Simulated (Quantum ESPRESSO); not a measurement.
# Energy of N along an even scaling of the cell

System: N (P6₃/mmc, 4 atoms in the cell).
Method: Kohn-Sham DFT of a periodic cell, PBE, SSSP 1.3 efficiency PBE, no spin polarisation (Quantum ESPRESSO 7.5).

The 7 runs differ only in the geometry, by an even scaling of the cell at fixed fractional positions. The structure derives from a Materials Project entry.

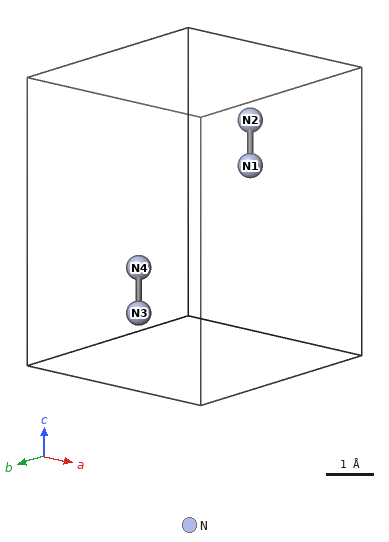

Figure 1. The structure of run 4 (ball-and-stick view of the cell of the calculation, seen at an oblique angle; atoms are numbered from 1 in the order of the input).

### The input of run 4
```
&CONTROL
  calculation = 'scf'
  prefix = 'pwscf'
  outdir = './tmp'
  pseudo_dir = './pseudo'
  tprnfor = .true.
  tstress = .true.
  disk_io = 'low'
/
&SYSTEM
  ibrav = 0
  nat = 4
  ntyp = 1
  ecutwfc = 60
  ecutrho = 480
  nbnd = 16
  occupations = 'smearing'
  smearing = 'fd'
  degauss = 0.00367493
/
&ELECTRONS
  conv_thr = 8d-10
  electron_maxstep = 120
  mixing_beta = 0.5
/
ATOMIC_SPECIES
N     14.0070 N.pbe-n-radius_5.UPF
CELL_PARAMETERS angstrom
   4.1672328106    0.0000000000    0.0000000000
  -2.0836164053    3.6089294775    0.0000000000
   0.0000000000    0.0000000000    7.0060035100
ATOMIC_POSITIONS crystal
N      0.6666666667    0.3333333333    0.6710699600
N      0.6666666667    0.3333333333    0.8289300400
N      0.3333333333    0.6666666667    0.1710699600
N      0.3333333333    0.6666666667    0.3289300400
K_POINTS automatic
7 7 4 0 0 0
```

### File pp_density.in of run 4
```
&INPUTPP
  prefix = 'pwscf'
  outdir = './tmp'
  filplot = 'density.dat'
  plot_num = 0
/
&PLOT
  nfile = 1
  filepp(1) = 'density.dat'
  iflag = 3
  output_format = 6
  fileout = 'density.cube'
/
```

### File pp_potential.in of run 4
```
&INPUTPP
  prefix = 'pwscf'
  outdir = './tmp'
  filplot = 'potential.dat'
  plot_num = 11
/
&PLOT
  nfile = 1
  filepp(1) = 'potential.dat'
  iflag = 3
  output_format = 6
  fileout = 'potential.cube'
/
```

Command:
```bash
OMP_NUM_THREADS=1 pw.x -in pw.in > pw.out
OMP_NUM_THREADS=1 pp.x -in pp_density.in > pp_density.out
OMP_NUM_THREADS=1 pp.x -in pp_potential.in > pp_potential.out
```

Run 2 has the same physical settings and fractional positions; its lattice vectors (Å) are:
```
   4.110912    0.000000    0.000000
  -2.055456    3.560154    0.000000
   0.000000    0.000000    6.911316
```

### Results, with one run withheld

```tsv
run	volume per atom (Å³)	free energy per atom, from the lowest run given (meV)	pressure (GPa)	gap on the mesh (eV)
1	24.761	21.85	4.32	7.18
2	25.288	?	?	?
3	25.814	2.58	1.28	7.09
4	26.341	0.00	−0.03	7.04
5	26.868	1.52	−1.22	6.99
6	27.395	6.78	−2.30	6.95
7	27.922	15.42	−3.27	6.90
```

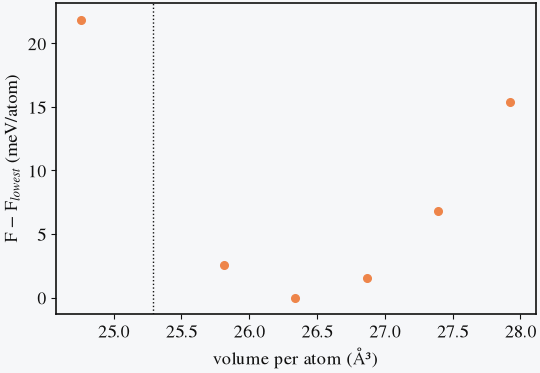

Figure 2. Free energy per atom of the runs given; the dotted line marks run 2.

Fit the runs given and predict run 2.

A cubic polynomial in V^(−2/3) (the Birch–Murnaghan form), fitted to the 6 runs given, misses them by at most 0.01 meV per atom. With x = V^(−2/3) − 0.11255 Å⁻², it reads F = 0.018843 − 427.37 x + 9.0296e+05 x² − 1.8066e+05 x³ (meV per atom). At run 2 it gives 9.70 meV per atom, and the run itself gives 9.71. The slope of the fit gives a pressure −dF/dV of 2.90 GPa there, and the run prints 2.72 GPa. The two needn't agree exactly: the fit is approximate, and the printed stress carries an error of its own. The fit has its minimum at 26.401 Å³ per atom, where V d²F/dV² gives 62 GPa. Cell shape and fractional positions are held, so this is the stiffness under even scaling; the relaxed bulk modulus wasn't computed and can be far lower in a crystal of layers, chains or molecules like this one. The gap on the mesh goes, without turning, from 7.18 eV in run 1 to 6.90 eV in run 7; run 2 has 7.13 eV. These are gaps of this functional on this mesh, which can miss the band edges; they aren't the measured gap.

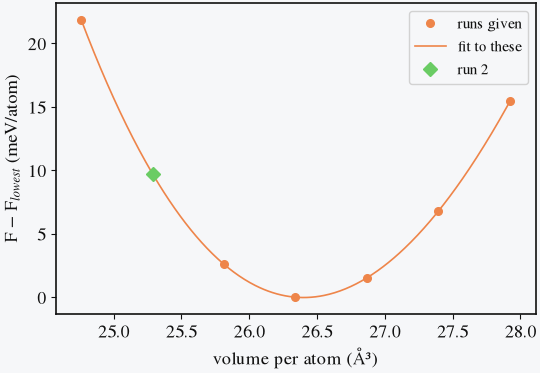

Figure 3. The fit and the withheld run.

### Some lines of the output (run 2)
```
[...]
     number of k points=    24  Fermi-Dirac smearing, width (Ry)=  0.0037
     total energy              =     -80.75115733 Ry
     total energy              =     -80.76005401 Ry
     total energy              =     -80.76704765 Ry
     total energy              =     -80.76745182 Ry
     total energy              =     -80.76747680 Ry
     total energy              =     -80.76747999 Ry
     total energy              =     -80.76748148 Ry
     total energy              =     -80.76748151 Ry
     the Fermi energy is    -0.4562 ev
!    total energy              =     -80.76748151 Ry
     The total energy is F=E-TS. E is the sum of the following terms:
     Computing stress (Cartesian axis) and pressure
          total   stress  (Ry/bohr**3)                   (kbar)     P=       27.22
```

Time and hardware: 7 timed runs behind this (PBE single point; inputs of 4 atoms) needed 58 to 68 s of wall time each (median 65 s), on one thread of Arm Neoverse N1. The hosts were shared with other jobs, which can slow a run.
